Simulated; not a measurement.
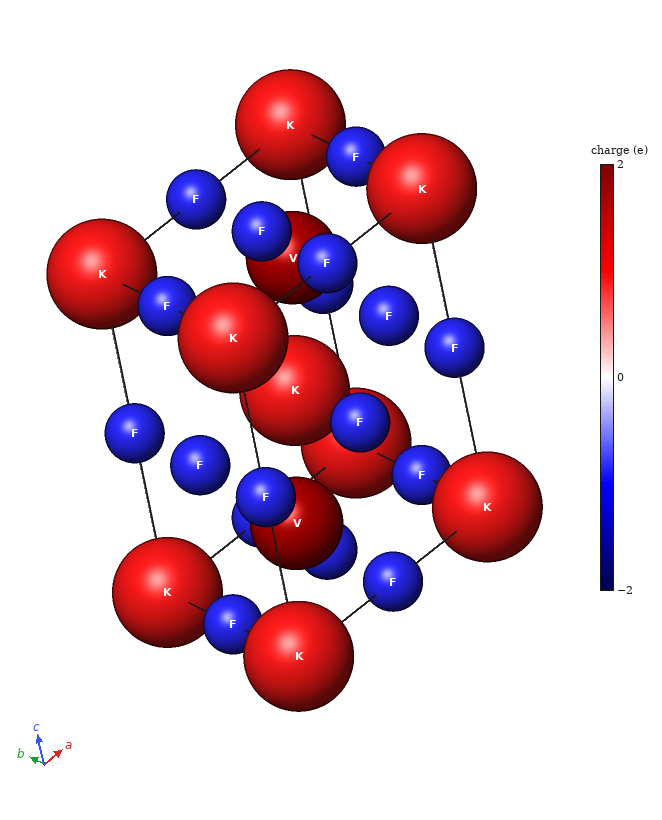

We look at a spheres-only model of the crystal slightly off an axis. Atoms at the boundary of the simulation cell (the box) are drawn once for each face, edge or corner they touch. The atoms of this KVF₃ cell are coloured by their Bader charge.

Level of theory and settings: DFT, PAW plane waves, r2SCAN, a kinetic-energy cutoff of 500 eV, a 5×5×5 grid in reciprocal space, Fermi-Dirac smearing of 0.034 eV, collinear spins. The state is antiferromagnetic.

Q: Describe the charge distribution among the elements.

A: Most positive: V; most negative: F. Charges: about K +0.9 e; V +1.6 e; F -0.8 e.

The picture shows a structure as deposited in the Crystallography Open Database, scaled to 99.9 % of the listed volume; the geometry isn't optimised. It went into a calculation with the program.

The run behind this (10 atoms in its input) took 40 s of wall time on 2 threads (processor not recorded). The program was a development build.
